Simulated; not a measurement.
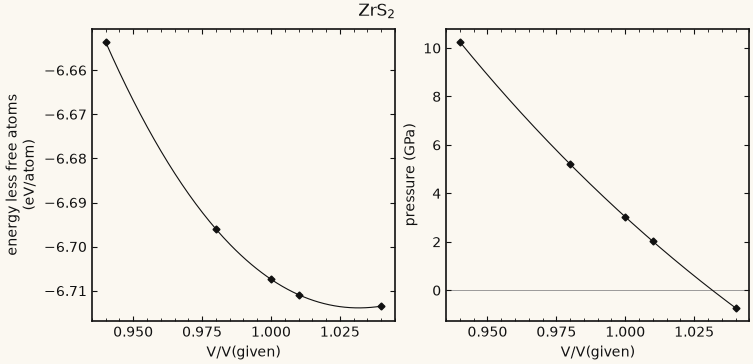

**Figure.** Energy less free atoms and pressure against V/V(given) for ZrS₂, space group P-3m1 (No. 164).

V(given) is 22.25 Å³/atom.

The energy less free atoms falls from −6.6536 eV/atom at V/V(given) 0.94 to −6.7135 eV/atom at 1.04. The pressure falls from 10.3 GPa at V/V(given) 0.94 to −0.7 GPa at 1.04, and changes sign near 1.03. The volume at zero pressure from a fit of the pressures is 23 Å³/atom. The bulk modulus from that fit is 90.9 GPa.

Method: periodic Kohn-Sham DFT of a crystal at fixed atoms, scaled to the stated factor times the given cell; pressure positive in compression, energy less spherical unpolarised free atoms. Level: PBE.

method all-electron LAPW; relativity scalar; k mesh 10×10×5; occupations Fermi–Dirac; smearing width 0.01 eV; basis error target 1 (meV/atom); nucleus Gaussian.

Cell as given: a = 3.630 Å, b = 3.630 Å, c = 5.850 Å, α = 90.00°, β = 90.00°, γ = 120.00°; 3 atoms.

Caveats: the atomic fractions, and in a volume scan the shape, are frozen while scaling, which makes layered, chain and framework solids too stiff.

One of the inputs:
```
crystal:
  lattice:
    - [3.6299990406, 0.0, 0.0]
    - [-1.8149995203, 3.1436713848, 0.0]
    - [0.0, 0.0, 5.85]
  atoms:
    - { symbol: Zr, position: [0.0, 0.0, 0.0] }
    - { symbol: S, position: [0.3333333333, 0.6666666667, 0.2492] }
    - { symbol: S, position: [0.6666666667, 0.3333333333, 0.7508] }
kpoints:
  mp_grid: { grid: [10, 10, 5] }
  band_path:
    path:
      - [0.0, 0.0, 0.0]
      - [0.5, 0.0, 0.0]
      - [0.3333333333, 0.3333333333, 0.0]
      - [0.0, 0.0, 0.0]
      - [0.0, 0.0, 0.5]
      - [0.5, 0.0, 0.5]
      - [0.3333333333, 0.3333333333, 0.5]
      - [0.0, 0.0, 0.5]
      - [0.5, 0.0, 0.5]
    npoints: 14
scf:
  occupations: { method: fermi_dirac, width: 0.01 }
hamiltonian:
  xc: pbe
  pseudopotentials: { kind: all_electron, lapw: { basis_error: 0.001 } }
output:
  forces: true
  stress: true
  eigenvalues: true
  fatbands: true
  populations: true
  dos: { projected: true, de: 0.2, e_range: [-14, 8] }
```

Command:
```bash
dft run input.yaml --threads 1 --pin off --max-ram 4096MiB --backend cpu --events-out ev --progress --plain --runs-dir out
```

Timing: 5 timed runs behind this (inputs of 3 atoms) needed 19 to 50 s of wall time each (median 22 s), on one thread of Arm Neoverse V2 or Intel Xeon Platinum 8488C (Sapphire Rapids). The hosts were shared, and the program was a development build.
